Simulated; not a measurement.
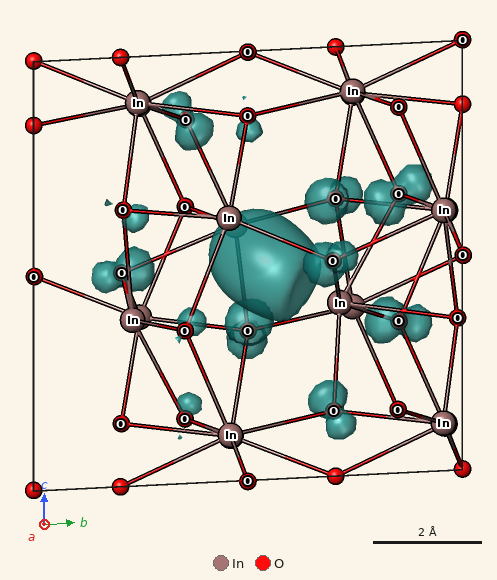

Figure 1: An oxygen vacancy in In2O3 (40-site supercell, charge +1 at the neutral defect's positions). Spin density (up less down): teal surfaces at +0.03, none at −0.03 e/Å³, in the supercell (defect at the centre) seen along the a axis.

Host space group R-3c; k mesh 3×3×3, Gaussian smearing of 0.05 eV; spin-polarised; the charge is compensated by a uniform background, with no correction for the cell's size. Periodic copies of the defect are only 8.0 Å apart, so its states may overlap. The defect started at one place with small seeded moments; other sites and spin states weren't tried.

All numbers below come from DFT PBE, scalar-relativistic, plane waves, PAW.

In a PAW calculation such maps are meaningful between the atoms, not at the nuclei.

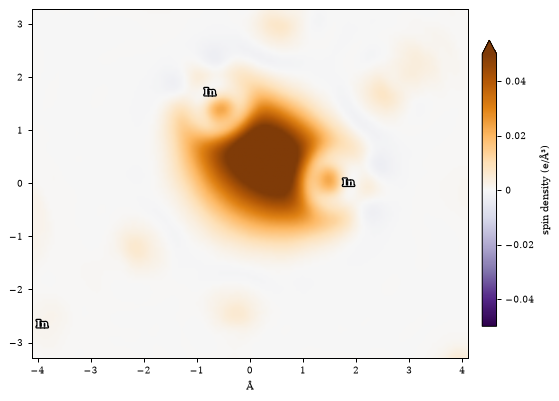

Also shown: a map on a plane through the defect site (centre) and two of its neighbours; periodic copies of the defect may show near the edges.

What does the spin density show?

The supercell carries 0.9 μB.
The unpaired spin has much of its density in the empty site itself. Atomic cells share that density out among the neighbours: about 40 % lies on the four atoms within 2.4 Å of the site, out of 39. The largest shares are on two In atoms 1.9 Å from the site (35 % together), two O atoms 3.1 Å from the site (15 % together) and two O atoms 3.4 Å from the site (10 % together).

Run times: 6 min (charged defect) and 8.9 s (perfect supercell), on 4 threads of AMD EPYC 7R43 64-Core Processor (Zen 3), with other jobs on the host.
